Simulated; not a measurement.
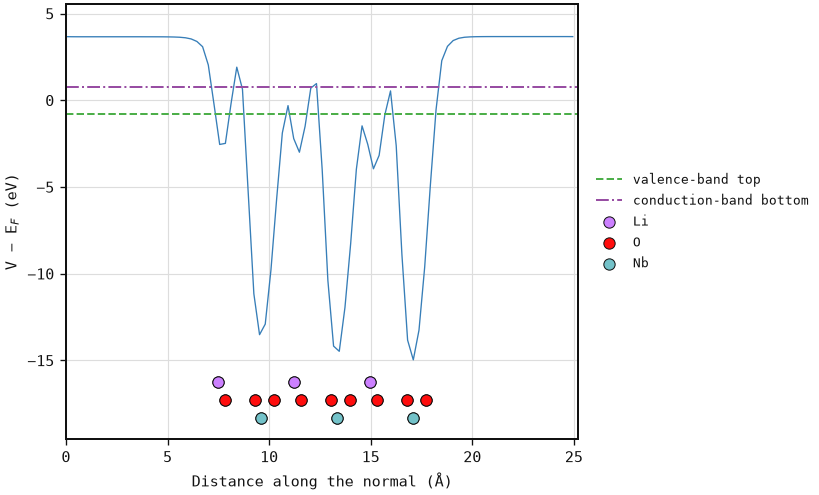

Plane-averaged electrostatic potential energy of an electron across the slab; circles at the bottom mark the heights of the atoms.

Input of the run:

```
crystal:
  lattice:
    - [5.1345591914, 0.0, 0.0]
    - [0.0, 5.4795592023, 0.0]
    - [0.0, 0.0, 25.2233865013]
  atoms:
    - { symbol: Li, position: [0.5, 0.9631367677, 0.2973431026] }
    - { symbol: Li, position: [0.0, 0.4631367677, 0.2973431026] }
    - { symbol: O, position: [0.6252935177, 0.5771904961, 0.3110382614] }
    - { symbol: O, position: [0.8747064823, 0.0771904961, 0.3110382614] }
    - { symbol: O, position: [0.1793274671, 0.4056395969, 0.3689739431] }
    - { symbol: O, position: [0.3206725329, 0.9056395969, 0.3689739431] }
    - { symbol: Nb, position: [0.5, 0.5624383827, 0.3810915536] }
    - { symbol: Nb, position: [0.0, 0.0624383827, 0.3810915536] }
    - { symbol: O, position: [0.6953790152, 0.2956266786, 0.4061271928] }
    - { symbol: O, position: [0.8046209848, 0.7956266786, 0.4061271928] }
    - { symbol: Li, position: [0.0, 0.5241159777, 0.4456079549] }
    - { symbol: Li, position: [0.5, 0.0241159777, 0.4456079549] }
    - { symbol: O, position: [0.1252935177, 0.1381697061, 0.4593031137] }
    - { symbol: O, position: [0.3747064823, 0.6381697061, 0.4593031137] }
    - { symbol: O, position: [0.6793274671, 0.9666188069, 0.5172387953] }
    - { symbol: O, position: [0.8206725329, 0.4666188069, 0.5172387953] }
    - { symbol: Nb, position: [0.0, 0.1234175927, 0.5293564059] }
    - { symbol: Nb, position: [0.5, 0.6234175927, 0.5293564059] }
    - { symbol: O, position: [0.1953790152, 0.8566058886, 0.5543920451] }
    - { symbol: O, position: [0.3046209848, 0.3566058886, 0.5543920451] }
    - { symbol: Li, position: [0.5, 0.0850951878, 0.5938728072] }
    - { symbol: Li, position: [0.0, 0.5850951878, 0.5938728072] }
    - { symbol: O, position: [0.6252935177, 0.6991489161, 0.607567966] }
    - { symbol: O, position: [0.8747064823, 0.1991489161, 0.607567966] }
    - { symbol: O, position: [0.1793274671, 0.5275980169, 0.6655036476] }
    - { symbol: O, position: [0.3206725329, 0.0275980169, 0.6655036476] }
    - { symbol: Nb, position: [0.5, 0.6843968027, 0.6776212582] }
    - { symbol: Nb, position: [0.0, 0.1843968027, 0.6776212582] }
    - { symbol: O, position: [0.6953790152, 0.4175850986, 0.7026568974] }
    - { symbol: O, position: [0.8046209848, 0.9175850986, 0.7026568974] }
basis:
  ecutwfc: 420
kpoints:
  mp_grid: { grid: [5, 5, 1] }
hamiltonian:
  xc: pbesol
scf:
  occupations: { method: gaussian, width: 0.05 }
output:
  forces: true
  stress: true
  eigenvalues: true
  write_density: true
  write_potential: true
  elf: true
  volumetric_format: npy
efield:
  axis: 3
  dipole_correction: true
  ramp_width: 0.04
```

Command:
```bash
dft run input.yaml --threads 4 --pin off --max-ram 10240MiB --backend cpu --events-out ev --progress --plain --runs-dir out
```

What are the ionisation potential and the electron affinity of the slab?

Answer. From the vacuum level at the right face the ionisation potential is 4.45 eV and the electron affinity 2.90 eV; the left face gives the same. The slab's gap, their difference before rounding, is 1.55 eV. The two vacuum levels nearly agree, so the slab has next to no dipole along its normal.

How thick are slab and vacuum?

Answer. The outermost atoms are 10.2 Å apart, which leaves 15.0 Å of vacuum in a cell 25.2 Å high.

The atoms aren't at rest in this cell (largest force 3.1 eV/Å), so the relaxed material can differ.

The PBEsol single point behind this (30 atoms in its input) needed 64 s on 4 threads of Intel Xeon at 2.5 GHz (Skylake/Cascade Lake), with a peak memory of 2.2 GiB. The host was shared, and the program was a development build.
